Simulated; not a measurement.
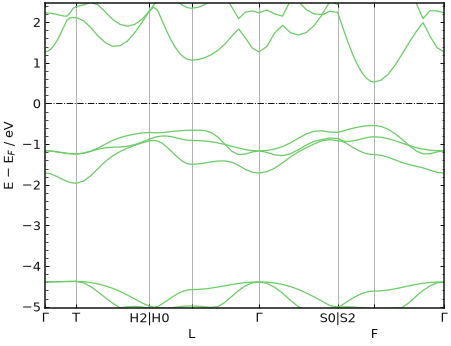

Band structure. Energies are counted from the Fermi level.

Question: Which system does the plot belong to?
A. TiB2, space group P2/m, close to P6/mmm, 3 atoms in the cell (a = 3.03 Å, b = 3.02 Å, c = 3.23 Å, α = 90.00°, β = 90.00°, γ = 119.57°); PBE
B. fluorite-type SnO2, space group Fm-3m, 3 atoms in the primitive cell (cubic a = 5.148 Å); LDA
C. Ba2NCl, space group R-3m, 4 atoms in the primitive cell, relaxed with r2SCAN (a = 4.103 Å, c = 22.870 Å (hexagonal axes)); PBE

Answer: C. The material is gapped. The gap along this path is 1.07 eV and direct: both edges lie at F. The top valence level at F is a single band, not degenerate (spin aside). The top valence band spans 0.7 eV and the lowest conduction band 1.8 eV. A rhombohedral lattice: the path Γ–T–H2|H0–L–Γ–S0|S2–F–Γ runs through the special points of its Brillouin zone.

Computed with an electronic-structure code: PBE, built-in PAW set, no spin polarisation, no spin-orbit coupling, 8×8×8 k mesh, 420 eV cutoff.

LDA, GGA and most meta-GGA functionals understate gaps. The cell comes from a database of computed structures, and whether it is the stable form of this composition wasn't checked. In reduced coordinates of the cell that was run, L is (0.5, 0, 0) and F is (0.5, 0.5, 0).

Wall-clock times: LDA band structure (3 atoms), 1.5 s; PBE band structure (2 runs, 3 to 4 atoms), 2.5 to 5.6 s each. They ran on 2 threads of Arm Neoverse V2. Launch command of the longest: `dft run input.yaml --threads 2 --pin off --max-ram 2211MiB --backend cpu --events-out ev --progress --plain --runs-dir out`. This isn't a like-for-like benchmark. The hosts were shared, and the program was a development build.
